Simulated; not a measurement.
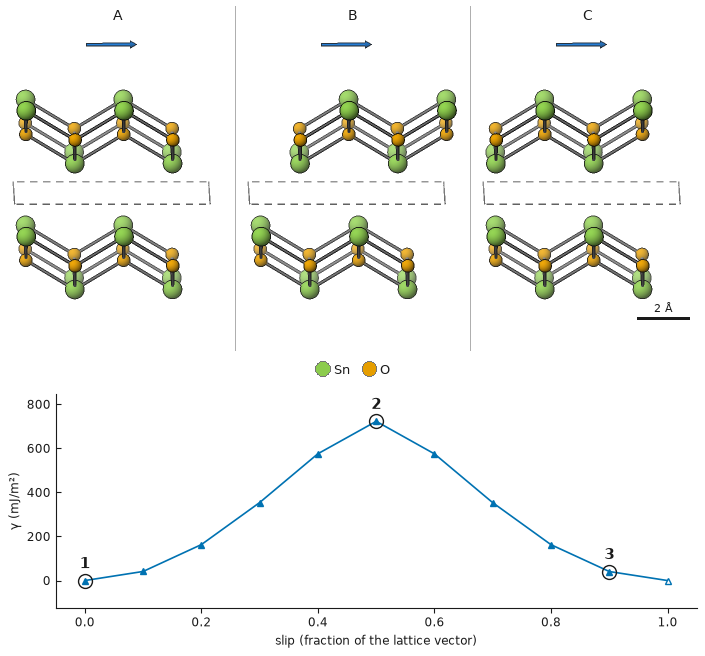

A scan of crystalline SnO (Cmce): the crystal above a cut along the (0 0 1) plane of the conventional cell (between a plane of Sn below and one of Sn above, 2.64 Å apart) is slid rigidly by fractions of an in-plane lattice vector 3.81 Å long (a generalised stacking fault). One cut stands in each cell, which starts 9.9 Å high; nothing is relaxed, and the dashed outline marks the cut, the arrow on top the direction of slip. The frames are shuffled; the numbered points of the plot belong to them. Hollow markers are points alike by symmetry, not computed again. Style: ball-and-stick. Shown: the layers on both sides of the cut, from the side, nearly along the cut plane.

Level of theory: DFT r2SCAN, scalar-relativistic, plane waves, PAW. Settings: plane-wave cutoff 500 eV; k-point mesh 9 × 9 × 4; occupations gaussian; smearing width 0.03 eV; no spin polarisation. Energies (free energies at the smearing named) are counted from the relaxed crystal.

Question: Which frame belongs to which numbered point?

Answer: Point 1 is frame A (the slip 0.00, 0 mJ/m²); 2 is frame C (the slip 0.50, 723 mJ/m²); 3 is frame B (the slip 0.90, 41 mJ/m²). The curve starts and ends at zero, since a full lattice vector restores the crystal. Its highest computed point is 723 mJ/m² at slip 0.50, which the unstable stacking-fault energy of this rigid path equals or slightly exceeds. No local minimum shows among the points, so there is no metastable fault on this line. The path is symmetric about half-way. Relaxation across the fault would lower the values.

Limits of the set-up: without a dispersion correction the spacing of layers or molecules that only dispersion holds together is unreliable.

Timing: 10 of the runs behind this (r2SCAN single point; inputs of 8 atoms) needed 12 to 27 s of wall time each (median 22 s), on 2 threads of AMD EPYC 9R45 (Zen 5). Launch command: `dft run input.yaml --threads 2 --pin off --max-ram 5120MiB --backend cpu --events-out ev --progress --plain --runs-dir out`. The hosts were shared, and the program was a development build.
